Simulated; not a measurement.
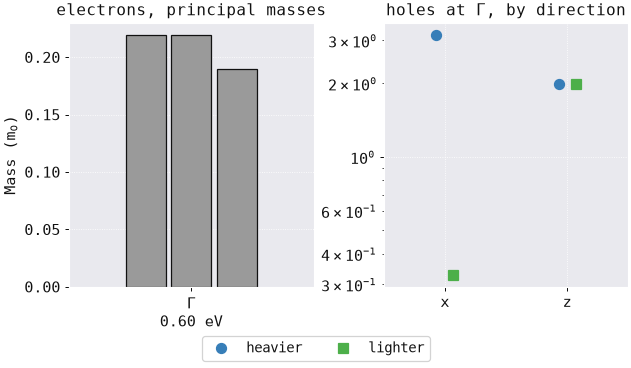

Effective masses at the band extrema of wurtzite CuCl, space group P6_3mc (No. 186), 4 atoms in the cell, in a cell relaxed beforehand (a = 3.717 Å, c = 6.183 Å (hexagonal axes)), in units of the free-electron mass, from finite differences of the levels. Left, the three principal masses of each conduction valley, with its energy above the valence top; right, the masses of the bands that meet at the valence top.

PBEsol, all-electron LAPW, no spin polarisation, no spin-orbit coupling, 6×6×4 k mesh.

**What are the masses of the lowest valley?**

It lies at Γ, 0.60 eV above the valence top, with one mass of 0.19 and two of 0.219. Its 1 equivalent valley gives a density-of-states mass N^(2/3) (m1 m2 m3)^(1/3) = 0.209.

**How do the hole masses depend on direction?**

Along x (in the plane) 3.16 and 0.329; along z (along c) 2 and 2.

LDA, GGA and most meta-GGA functionals understate gaps. The usual form of CuCl is zincblende. Without spin-orbit coupling the bands that meet at the top aren't the heavy and light holes of experiment. An understated gap makes light masses too light.

A run of the calculation behind this (4 atoms in its input) took 36 s of wall time on one thread of Arm Neoverse V2, with a peak memory of 0.34 GiB. Command: `dft run input.yaml --threads 1 --pin off --max-ram 3072MiB --backend cpu --events-out ev --progress --plain --runs-dir out`. The host was shared with other jobs. The program was a development build.
